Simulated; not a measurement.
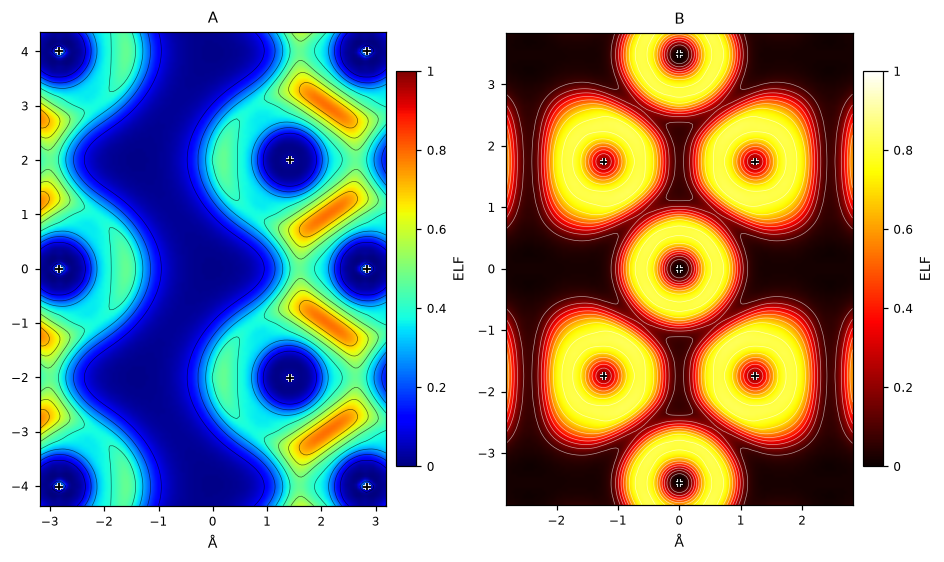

The electron localisation function of 2 systems, each on a plane through atoms (crosses mark nuclei in the plane).

All numbers below come from DFT r2SCAN, scalar-relativistic, plane waves, PAW.

System 1: ZrO₂, the (101) plane of the conventional cell. Space group Fm-3m; a structure from a database of computed crystals, not necessarily the ambient phase; changed on purpose from its base cell (equal strain along all axes, cell held, atoms relaxed: -3.0 %); computed pressure about 28 GPa in this cell.

```cif
data_structure
_symmetry_space_group_name_H-M 'P 1'
_symmetry_Int_Tables_number 1
_cell_length_a 4.9365
_cell_length_b 4.9365
_cell_length_c 4.9365
_cell_angle_alpha 90.000
_cell_angle_beta 90.000
_cell_angle_gamma 90.000
_cell_volume 120.30
loop_
_atom_site_label
_atom_site_type_symbol
_atom_site_fract_x
_atom_site_fract_y
_atom_site_fract_z
_atom_site_occupancy
Zr1 Zr 0.00000 0.00000 0.00000 1
Zr2 Zr 0.50000 0.50000 0.00000 1
Zr3 Zr 0.50000 0.00000 0.50000 1
Zr4 Zr 0.00000 0.50000 0.50000 1
O1 O 0.75000 0.25000 0.75000 1
O2 O 0.25000 0.75000 0.75000 1
O3 O 0.25000 0.25000 0.75000 1
O4 O 0.75000 0.75000 0.75000 1
O5 O 0.25000 0.25000 0.25000 1
O6 O 0.75000 0.75000 0.25000 1
O7 O 0.75000 0.25000 0.25000 1
O8 O 0.25000 0.75000 0.25000 1
```

System 2: Ge, the (101) plane of the conventional cell. Space group Fd-3m; a cell that goes back to a database of computed crystals (as listed there, or changed since), not necessarily the ambient phase.

```cif
data_structure
_symmetry_space_group_name_H-M 'P 1'
_symmetry_Int_Tables_number 1
_cell_length_a 5.6749
_cell_length_b 5.6749
_cell_length_c 5.6749
_cell_angle_alpha 90.000
_cell_angle_beta 90.000
_cell_angle_gamma 90.000
_cell_volume 182.75
loop_
_atom_site_label
_atom_site_type_symbol
_atom_site_fract_x
_atom_site_fract_y
_atom_site_fract_z
_atom_site_occupancy
Ge1 Ge 0.50000 0.00000 0.00000 1
Ge2 Ge 0.00000 0.50000 0.00000 1
Ge3 Ge 0.00000 0.00000 0.50000 1
Ge4 Ge 0.50000 0.50000 0.50000 1
Ge5 Ge 0.75000 0.25000 0.25000 1
Ge6 Ge 0.25000 0.75000 0.25000 1
Ge7 Ge 0.25000 0.25000 0.75000 1
Ge8 Ge 0.75000 0.75000 0.75000 1
```

Match each panel to its system.

Panel A is system 2, Ge: the plane holds Ge. Ge–Ge (2.46 Å): the ELF peaks at about 0.80 between the atoms: a shared electron pair. Panel B is system 1, ZrO₂: the plane holds Zr and O. Zr–O (2.14 Å): the ELF peaks at about 0.85 in the valence shell of O, 0.6 Å from its nucleus, and drops to about 0.20 between the two atoms: no localised pair shows between them.

Wall times: r2SCAN cell relaxation (2 atoms), 4 s on 8 threads; r2SCAN single point (6 atoms), 15 s on one thread. They ran on Arm Neoverse V1. Launch command of the longer: `dft run input.yaml --threads 1 --pin off --max-ram 2560MiB --backend cpu --events-out ev --progress --plain --runs-dir out`. This isn't a like-for-like benchmark. The hosts were shared with other jobs. The program was a development build.
